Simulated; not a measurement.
Cell and atoms:

```
Ta
1.0
     2.90037    0.00000    0.00000
    -1.45019    2.51180    0.00000
     0.00000    0.00000    5.16627
Ta
2
Direct
  0.66667 0.33333 0.22822
  0.33333 0.66667 0.77178
```

Q: Describe what this structure looks like.

A: The element is tantalum. It belongs to space group P-3m1 (No. 164) and has a primitive hexagonal lattice. The cell holds two atoms. By contacts within bonding range, the coordination numbers are Ta 9. Some metal-metal contacts may not be counted.

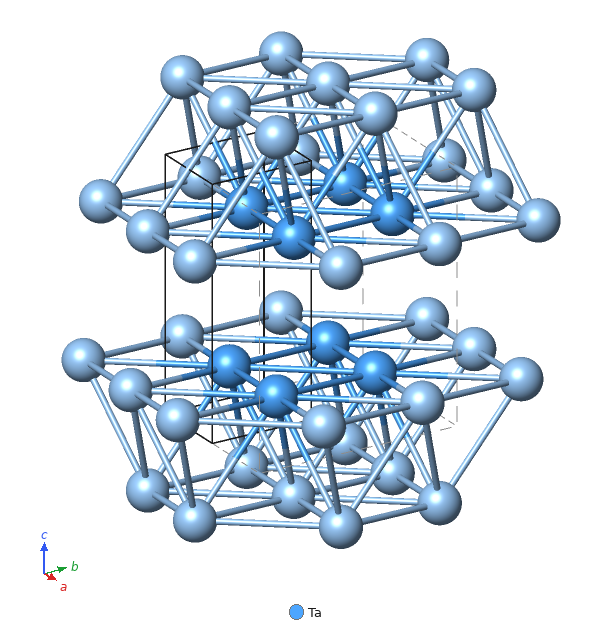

The figure gives a ball-and-stick picture of the atoms, viewed slightly off an axis. One conventional unit cell is drawn solid; the view covers 2×2×1 cells. Neighbours across the faces are drawn wherever a bond reaches them, in fainter colours. Colours: tantalum blue.

The structure was taken from a structure listed in the Materials Project. The cell was then strained or its atoms displaced on purpose. It was the input of a calculation with the program.

At this level of theory the run's own cell isn't at rest (forces up to 2.6 eV/Å), so its distances can differ from those at equilibrium, the more so the softer the solid.

Run time: the r2SCAN single point behind this (2 atoms in its input) took 21 s of wall time on one thread of Arm Neoverse V2, with a peak memory of 0.56 GiB. Command: `dft run input.yaml --threads 1 --pin off --max-ram 2560MiB --backend cpu --events-out ev --progress --plain --runs-dir out`. The host was shared with other jobs. The program was a development build.
